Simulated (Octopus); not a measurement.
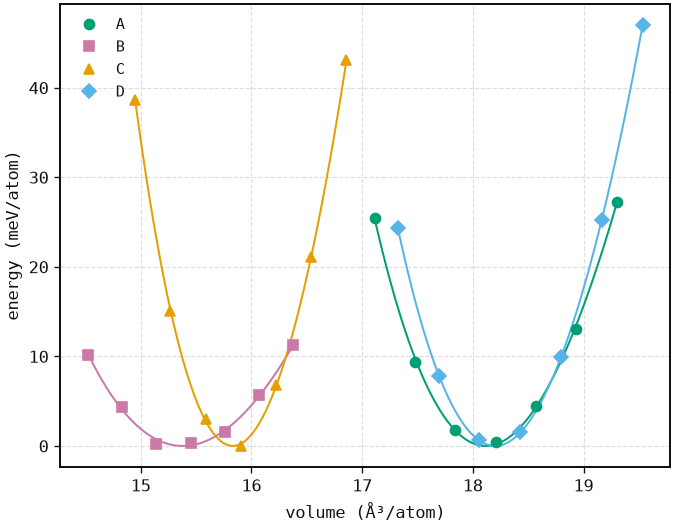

The plot gives the computed energy against volume, with one curve for each element, for Au, Nb, Pt and Zn (all in space group Im-3m (No. 229)). The labels are replaced by letters.

How it was computed, with Octopus 16.4: DFT on a real-space grid with pseudopotentials, no spin polarisation; energies at scaled volumes of the given cell, shape and fractions fixed, counted from the fit's minimum, third-order Birch-Murnaghan fit. Level: PBE.

occupations Fermi–Dirac; smearing width 0.05 eV; potentials pseudodojo_pbe.

Which letter stands for which compound?

Answer. A: Au; B: Zn; C: Pt; D: Nb.

Note: spin-orbit coupling left out, heavy elements (Au, Pt).

Run times: 32 timed runs behind this (PBE equation of state) took 3.4 to 29 min of wall time each (median 3.8 min), on one thread of Arm Neoverse V1 or Arm Neoverse V2. The hosts were shared, so the times are rough.
